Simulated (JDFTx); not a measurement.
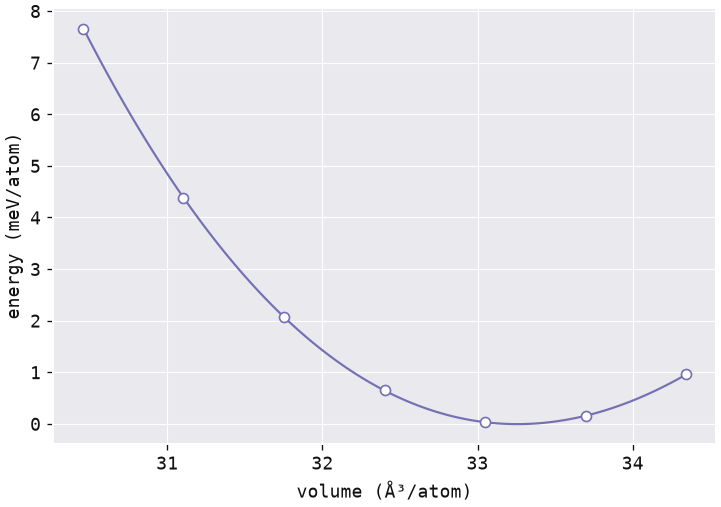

The plot gives the computed energy against volume for CsH, space group Fm-3m (No. 225).

The given structure:
```yaml
crystal:
  lattice:
    - [0.00000, 3.18800, 3.18800]
    - [3.18800, 0.00000, 3.18800]
    - [3.18800, 3.18800, 0.00000]
  atoms:
    - { symbol: Cs, position: [0.00000, 0.00000, 0.00000] }
    - { symbol: H, position: [0.50000, 0.50000, 0.50000] }
```

Calculation (JDFTx 1.7.0 (patched build)): plane-wave DFT, no spin polarisation; energies at scaled volumes of the given cell, shape and fractions fixed, counted from the fit's minimum, third-order Birch-Murnaghan fit. Level: PBE.

k mesh 7×7×7; occupations Fermi–Dirac; smearing width 0.05 eV; potentials PseudoDojo SR PBE 0.5 standard; wave cutoff 979.6 eV; density cutoff 7837 eV.

This calculation gives: equilibrium volume 33.26 Å³/atom and bulk modulus 9.1 GPa.

Now Cs is replaced by Rh on all its sites, which gives HRh in the same structure. The second calculation uses wave cutoff 1197.301 eV and k mesh 11×11×11. How do these quantities change?

The equilibrium volume falls from 33.26 to 8.24 Å³/atom (−75 %) and the bulk modulus rises from 9.1 to 229.7 GPa (+2424 %).

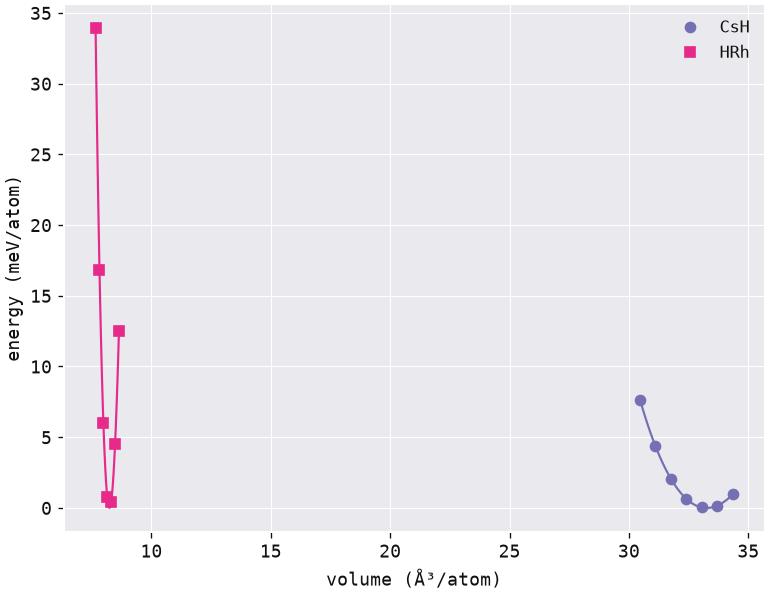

The two results together.

V0 and the bulk modulus come from third-order Birch–Murnaghan fits.
